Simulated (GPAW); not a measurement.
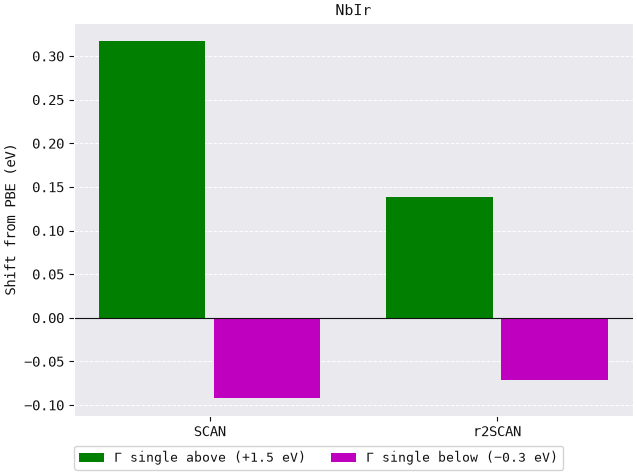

Levels near the Fermi level of NbIr, space group P4/mmm (No. 123), 2 atoms in the cell (a = 2.850 Å, c = 3.861 Å (tetragonal axes)), a metal, by three methods on one cell, as shifts from PBE. Each level is counted from the Fermi level of its run and named by k point, degeneracy (spin aside) and side; the legend gives its PBE energy. The cell is at 5 GPa in PBE.

### Which method departs most from PBE, and how?

SCAN: it moves Γ single above by +0.32 eV and Γ single below by −0.09 eV. At these levels the other method stays within 0.14 eV of PBE.

| method | Γ single above (eV) | Γ single below (eV) |
| --- | --- | --- |
| PBE | 1.52 | −0.26 |
| SCAN | 1.84 | −0.35 |
| r2SCAN | 1.66 | −0.33 |

Settings. PBE: GPAW PAW data sets (gpaw-data 1.2.1), 9×9×7 k mesh, 600 eV cutoff, Fermi-Dirac smearing of 0.05 eV (GPAW 26.7.0). SCAN: GPAW PAW data sets (gpaw-data 1.2.1), 9×9×7 k mesh, 600 eV cutoff, Fermi-Dirac smearing of 0.05 eV (GPAW 26.7.0). r2SCAN: GPAW PAW data sets (gpaw-data 1.2.1), 9×9×7 k mesh, 600 eV cutoff, Fermi-Dirac smearing of 0.05 eV (GPAW). No run carries moments or holds spin-orbit coupling.

Spin-orbit coupling is left out, which matters for Ir. SCAN and r2SCAN: the PAW data sets were made with another functional. The Fermi levels are those of this mesh and smearing.

Wall-clock times with 2 atoms in the input: PBE single point, 43 s; r2SCAN single point, 2.4 min; SCAN single point, 2.6 min. They ran on one thread of Arm Neoverse V1. The times give a sense of scale, and aren't a controlled comparison. The hosts were shared, so the times are rough.
